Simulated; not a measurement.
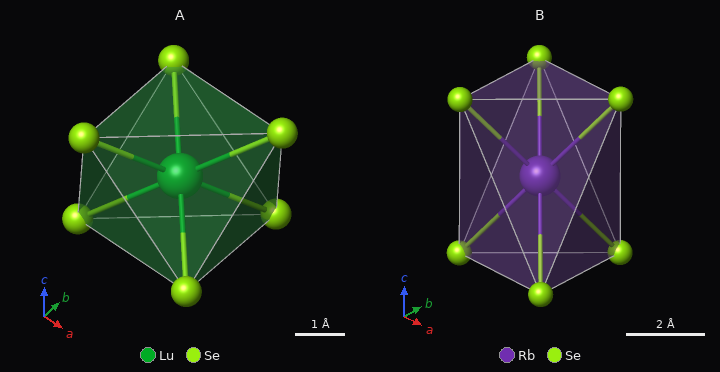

Coordination polyhedra in RbLuSe₂ (R-3m). Shape measures S are computed against regular polyhedra or, for capped shapes, the nearer of the equal-edge and equal-bond forms. The structure is a calculation's input; it may be strained or unrelaxed.

Q: Which coordination does each panel show?

A: A. LuSe6: a slightly distorted octahedron (coordination number 6, S = 0.24; next best trigonal prism, S = 16.5); mean bond 2.83 Å.
B. RbSe6: a strongly distorted octahedron (coordination number 6, S = 3.26; next best trigonal prism, S = 14.3); mean bond 3.42 Å.

The run behind this (4 atoms in its input) needed 3 min (wall time) on one thread (processor not recorded). The program was a development build.
